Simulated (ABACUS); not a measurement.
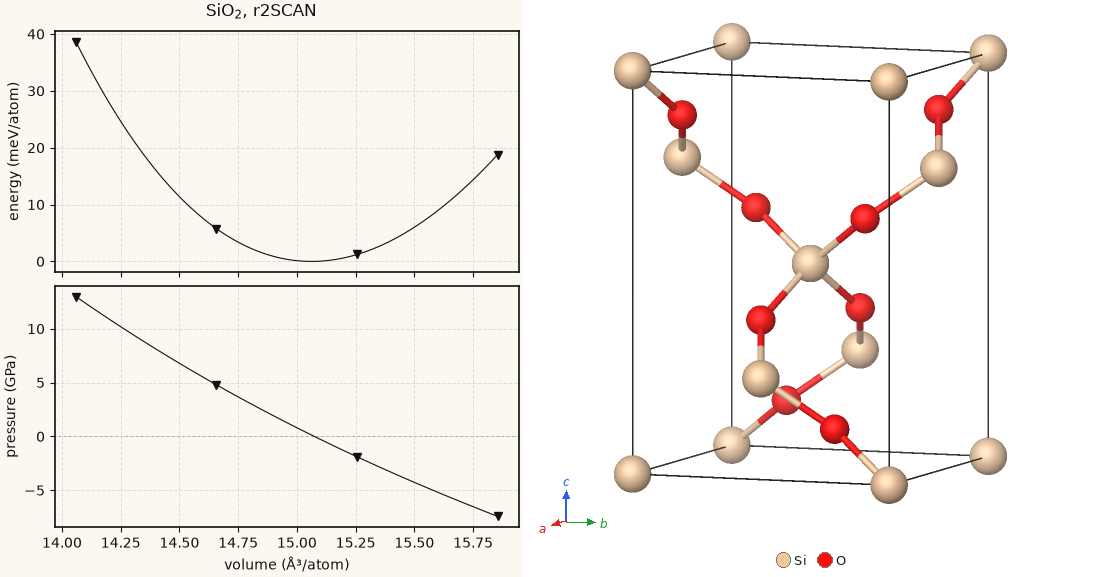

The picture above shows the energy and pressure against volume for SiO₂, space group I-42d (No. 122). The conventional cell is drawn beside the plot.

Starting cell:
```xyz
6
Lattice="-2.4773 2.4773 3.6557 2.4773 -2.4773 3.6557 2.4773 2.4773 -3.6557" Properties=species:S:1:pos:R:3 pbc="T T T"
Si    0.0000    2.4773    1.8278
Si    0.0000    0.0000    0.0000
O    -0.4795    3.7159    0.9139
O    -1.2386    1.9978    2.7418
O     1.2386    2.9568    2.7418
O     0.4795    1.2386    0.9139
```

Calculation (ABACUS 3.10.1): DFT in plane waves or numerical atomic orbitals with pseudopotentials, no spin polarisation; energies at scaled volumes of the given cell, shape and fractions fixed, counted from the fit's minimum, third-order Birch-Murnaghan fit. Level: r2SCAN.

k mesh 5×5×5; occupations Fermi–Dirac; smearing width 0.05 eV; potentials SG15 ONCV 1.2 PBE; wave cutoff 1320 eV; density cutoff 5279 eV; program settings basis pw.

Question: How stiff is the solid, and where is its volume at rest?

Answer: A third-order Birch–Murnaghan fit gives V0 = 15.06 Å³/atom, B0 = 161 GPa and B′ = 5.2.

Question: How does the pressure vary with volume?

Answer: It falls from 12.98 GPa at volume 14.06 Å³/atom to −7.42 GPa at 15.85 Å³/atom, and changes sign near 15.09 Å³/atom.

Note: the atomic fractions, and in a volume scan the shape, are frozen while scaling, which makes layered, chain and framework solids too stiff.

Run times: 4 of the runs behind this (r2SCAN equation of state; inputs of 6 atoms) needed 49 to 58 s of wall time each, on 4 MPI ranks of Intel Xeon 6975P-C (Granite Rapids). The hosts were shared, so the times are rough.
